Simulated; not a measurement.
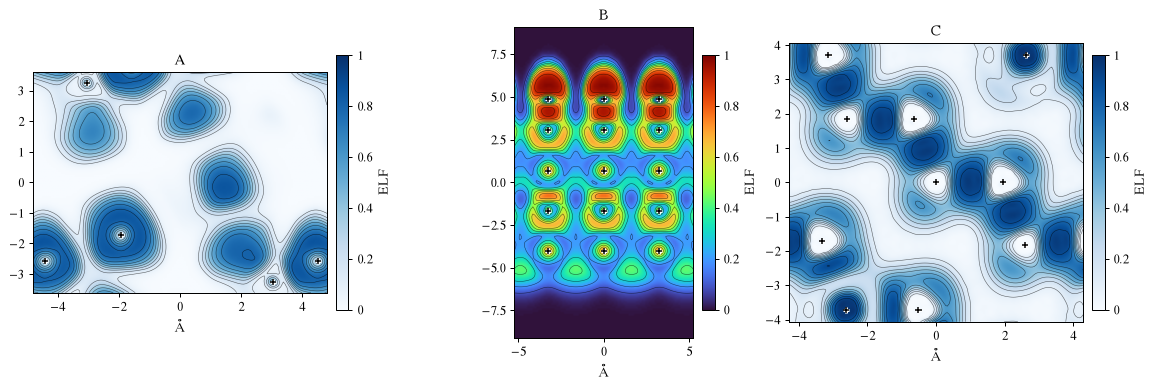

The ELF of 3 systems, each on a plane through atoms (crosses mark nuclei in the plane).

All numbers below come from an electronic-structure code, DFT PBE, scalar-relativistic, plane waves, PAW.

System 1: CoB15P16 (cell with a defect), the (001) plane of the calculation cell. Spin-polarised.

```
CELL_PARAMETERS angstrom
-4.54819 4.54819 -4.54819
4.54819 -4.54819 -4.54819
-4.54819 -4.54819 4.54819
ATOMIC_POSITIONS crystal
Co 0.00000 0.25000 0.75000
B 0.74741 0.25000 0.00270
B 0.50000 0.25000 0.25000
B 0.25270 0.99741 0.75000
B 0.25270 0.25000 0.49741
B 0.00000 0.99741 0.00270
B 0.74730 0.99730 0.24471
B 0.50000 0.75000 0.75000
B 0.49471 0.99730 0.49730
B 0.25259 0.75529 0.00259
B 0.00000 0.75000 0.25000
B 0.74741 0.50270 0.75000
B 0.74730 0.74471 0.49730
B 0.50529 0.50259 0.00259
B 0.25259 0.50259 0.25529
B 0.00000 0.50270 0.49741
P 0.00000 0.51847 0.75000
P 0.75315 0.50146 0.00146
P 0.49831 0.49685 0.24831
P 0.26847 0.25000 0.75000
P 0.25146 0.50146 0.50315
P 0.00000 0.25000 0.01847
P 0.74854 0.25000 0.25169
P 0.50169 0.99854 0.75000
P 0.50169 0.25000 0.49854
P 0.25146 0.00315 0.00146
P 0.00000 0.99854 0.25169
P 0.74854 0.75169 0.75000
P 0.73153 0.98153 0.48153
P 0.49831 0.74831 0.99685
P 0.24685 0.74831 0.24831
P 0.00000 0.75169 0.49854
```

System 2: Si4Ni4C (slab), the (100) plane of the calculation cell, a cut from vacuum to vacuum. Computed without spin polarisation.

```cif
data_structure
_symmetry_space_group_name_H-M 'P 1'
_symmetry_Int_Tables_number 1
_cell_length_a 3.0553
_cell_length_b 3.2583
_cell_length_c 26.9418
_cell_angle_alpha 90.000
_cell_angle_beta 90.000
_cell_angle_gamma 90.000
_cell_volume 268.21
loop_
_atom_site_label
_atom_site_type_symbol
_atom_site_fract_x
_atom_site_fract_y
_atom_site_fract_z
_atom_site_occupancy
Si1 Si 0.00000 0.00000 0.31550 1
Ni1 Ni 0.50000 0.50000 0.34792 1
Ni2 Ni 0.00000 0.00000 0.40305 1
Si2 Si 0.50000 0.50000 0.43547 1
Si3 Si 0.00000 0.00000 0.49099 1
Ni3 Ni 0.50000 0.50000 0.52270 1
Ni4 Ni 0.00000 0.00000 0.57684 1
Si4 Si 0.50000 0.50000 0.61069 1
C1 C 0.50000 0.50000 0.67865 1
```

System 3: SiO2, the (111) plane of the conventional cell. Space group I-42d; a cell that goes back to a database of computed crystals (as listed there, or changed since), not necessarily the ambient phase.

```
Si O
1.0
     5.02630    0.00000    0.00000
     0.00000    5.02630    0.00000
     0.00000    0.00000    7.37174
Si O
4 8
Direct
  0.00000 0.00000 0.00000
  0.50000 0.50000 0.50000
  0.00000 0.50000 0.25000
  0.50000 0.00000 0.75000
  0.09248 0.25000 0.12500
  0.59248 0.75000 0.62500
  0.25000 0.59248 0.37500
  0.75000 0.09248 0.87500
  0.75000 0.40752 0.37500
  0.25000 0.90752 0.87500
  0.40752 0.25000 0.62500
  0.90752 0.75000 0.12500
```

Match each panel to its system.

Answer. Panel A is system 3, SiO2: the plane holds Si and O. Si–O (1.63 Å): the ELF peaks at about 0.85 between the atoms; a short, strongly polar bond. Panel B is system 2, Si4Ni4C: the plane holds Ni, Si and C. Si–C (1.83 Å): the ELF peaks at about 0.95 between the atoms. Panel C is system 1, CoB15P16: the plane holds Co, B and P. B–P (1.95 Å): the ELF peaks at about 0.95 between the atoms.

Wall-clock times: PBE cell relaxation (6 atoms), 15 s on 4 threads; PBE relaxation (2 runs, 9 to 32 atoms), 47 to 87 s each on 2 to 4 threads. They ran on Arm Neoverse V1 or Arm Neoverse V2. Launch command of the longest: `dft run input.yaml --threads 2 --pin off --max-ram 5120MiB --backend cpu --events-out ev --progress --plain --runs-dir out`. Each time covers all that its run computed. The hosts were shared with other jobs. The program was a development build.
